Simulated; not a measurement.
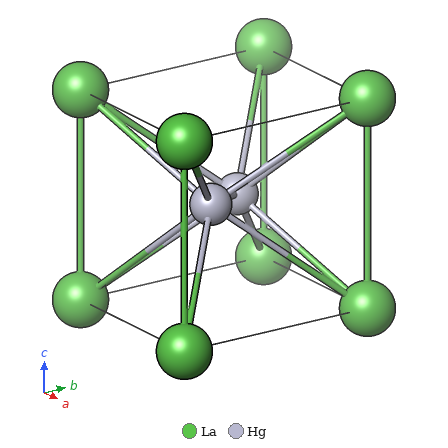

System: LaHg₂, space group P-3m1 (No. 164). The picture shows the conventional cell.

Structure:
```
La Hg
1.0
     4.96000    0.00000    0.00000
    -2.48000    4.29550    0.00000
     0.00000    0.00000    3.65000
La Hg
1 2
Direct
  0.00000 0.00000 0.00000
  0.33333 0.66667 0.45000
  0.66667 0.33333 0.55000
```

How it was computed, with an electronic-structure code: periodic Kohn-Sham DFT of a crystal at fixed atoms, scaled to the stated factor times the given cell; pressure positive in compression. Level: PBEsol, no spin-orbit coupling.

```tsv
setting	value
method	all-electron PAW
relativity	scalar
k mesh	10×10×11
occupations	Fermi–Dirac
smearing width	0.03 eV
nucleus	Gaussian
```

V(given) is 25.92 Å³/atom.

Describe the result: the pressure against V/V(given). The V/V(given) takes the values 0.94, 0.96, 0.98, 0.99, 1.01, 1.02, 1.04, 1.06.

The pressure falls from 3.915 GPa at V/V(given) 0.94 to −3.934 GPa at 1.06, and changes sign near 0.99. The volume at zero pressure from a fit of the pressures is 25.6 Å³/atom. The bulk modulus from that fit is 67.9 GPa.

| V/V(given) | pressure (GPa) |
| --- | --- |
| 0.94 | 3.915 |
| 0.96 | 2.163 |
| 0.98 | 0.617 |
| 0.99 | −0.086 |
| 1.01 | −1.366 |
| 1.02 | −1.948 |
| 1.04 | −3.005 |
| 1.06 | −3.934 |

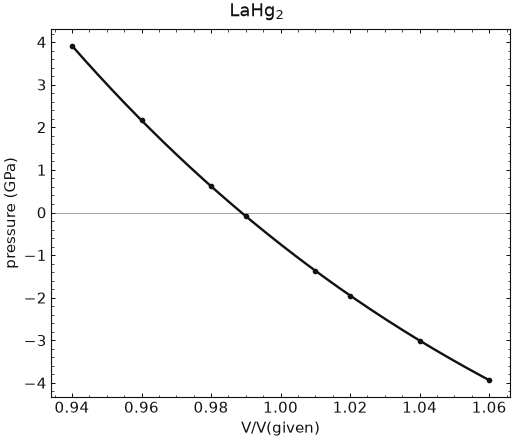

Keep in mind: field gradient without spin-orbit coupling on heavy atoms; no gap: field gradients move with the k mesh; no spin-orbit coupling on heavy atoms; the atomic fractions, and in a volume scan the shape, are frozen while scaling, which makes layered, chain and framework solids too stiff.

Time and hardware: 8 timed runs behind this (inputs of 3 atoms) took 32 to 51 s of wall time each (median 39 s), on one thread of Intel Xeon Platinum 8259CL (Skylake/Cascade Lake) or Intel Xeon Platinum 8488C (Sapphire Rapids). Launch command: `dft run input.yaml --threads 1 --pin off --max-ram 4096MiB --backend cpu --events-out ev --progress --plain --runs-dir out`. The hosts were shared with other jobs. The program was a development build.
